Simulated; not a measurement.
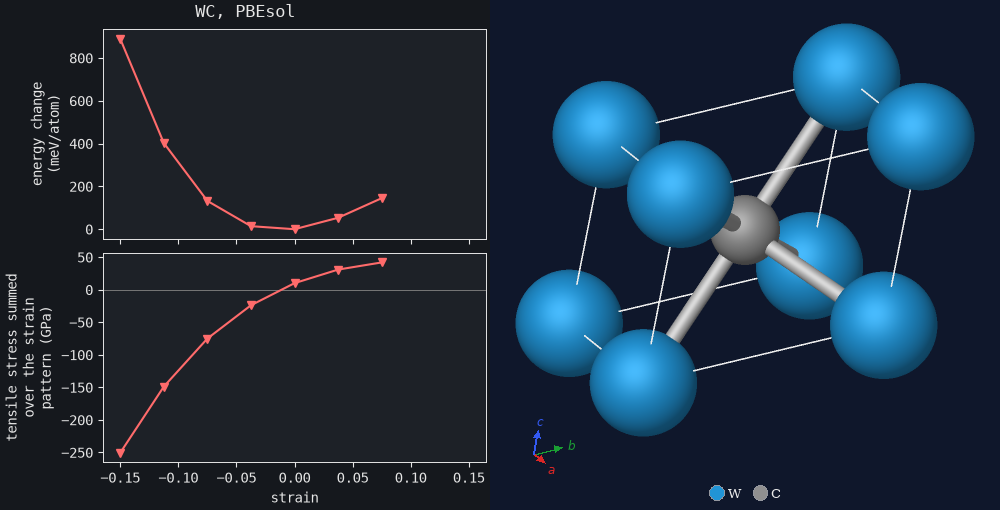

The figure shows the energy change and tensile stress summed over the strain pattern against strain for WC, space group Fm-3m (No. 225). The cell is drawn beside the plot.

Starting cell:
```yaml
crystal:
  lattice:
    - [0.00000, 2.19268, 2.19268]
    - [2.19268, 0.00000, 2.19268]
    - [2.19268, 2.19268, 0.00000]
  atoms:
    - { symbol: W, position: [0.00000, 0.00000, 0.00000] }
    - { symbol: C, position: [0.50000, 0.50000, 0.50000] }
```

Method: homogeneous strain of a crystal along one Voigt pattern with engineering shear, fractional coordinates fixed, by plane-wave density functional theory with PAW datasets, free energies less that of the undisturbed cell; scalar-relativistic. Level: PBEsol, no spin polarisation.

wave cutoff 420 eV; k mesh 18×18×18; occupations Gaussian; smearing width 0.15 eV; k shift (0, 0, 0) (mesh steps); start as given; strain pattern (1, 0, 0, 0, 0, 0) (xx yy zz yz xz xy with engineering shear).

The points at strain 0.1125, 0.1312 and 0.1500 are left out of the plot. What values does the calculation give there?

| strain | energy change (meV/atom) | tensile stress summed over the strain pattern (GPa) |
| --- | --- | --- |
| 0.1125 | 255 | 47 |
| 0.1312 | 313 | 47 |
| 0.1500 | 372 | 47 |

Note: reference crystal is not relaxed.

Time and hardware: 10 of the runs behind this (PBEsol single point; inputs of 2 atoms) took 3.1 to 5.8 s of wall time each (median 4.8 s), on one thread of Intel Xeon Platinum 8488C (Sapphire Rapids), where recorded. Launch command of the longest: `dft run input.yaml --threads 1 --pin off --max-ram 1228MiB --backend cpu --events-out ev --progress --plain --runs-dir out`. Some hosts were shared with other jobs. The program was a development build.
